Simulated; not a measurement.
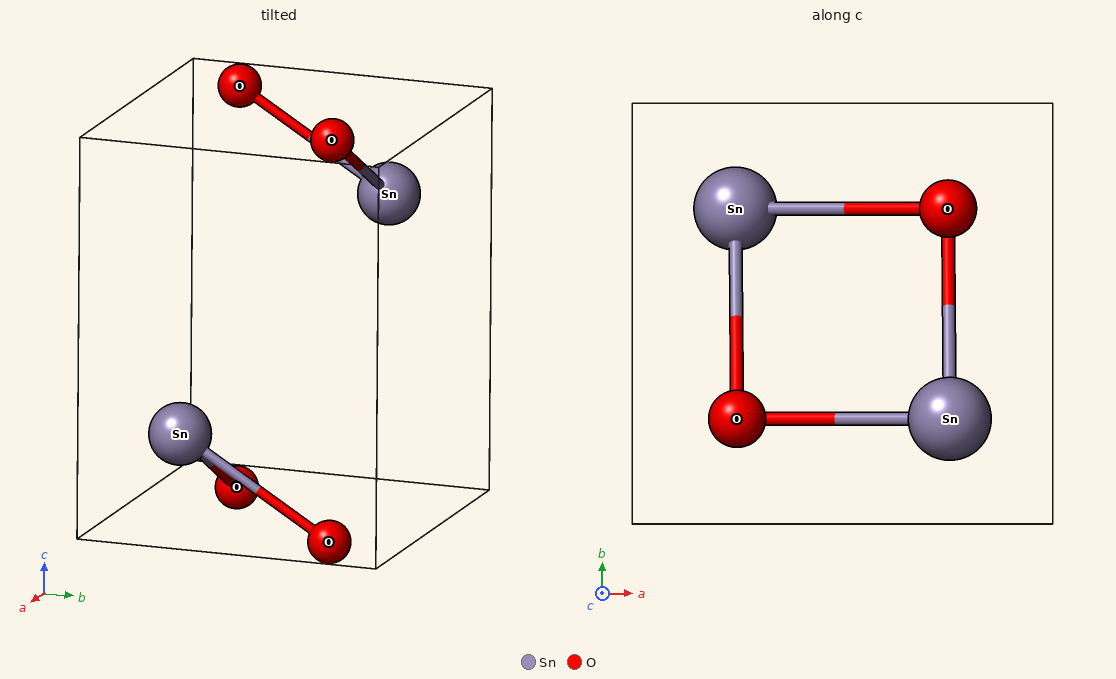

A ball-and-stick rendering, viewed slightly off an axis and along the c axis. The outline marks the conventional unit cell.

SnO, space group P2_1/m (No. 11), a = 3.81 Å, b = 3.81 Å, c = 4.94 Å, α = 90.00°, β = 91.15°, γ = 90.00°.

All computed values are from the program, DFT r2SCAN, scalar-relativistic, plane waves, PAW. Settings: wavefunction cutoff 500 eV, k-points about 0.17 Å⁻¹ apart, Gaussian smearing of 0.01 eV, no spin polarisation.

What does the calculation say: metal or gapped?

Answer. A semiconductor at this level, with a gap of 0.37 eV on the k-mesh (the true edges may lie between mesh points, so the gap can be somewhat smaller).

The model was built from a structure listed in the Materials Project. Later steps of the study changed the cell or its atoms. The atoms were relaxed in a fixed cell with DFT r2SCAN, scalar-relativistic, plane waves, PAW.

Cost: the r2SCAN relaxation behind this (4 atoms in its input) took 6.6 min (wall time) on one thread of Intel Xeon Platinum 8375C (Ice Lake), with a peak memory of 0.87 GiB. The host was shared with other jobs. The program was a development build.
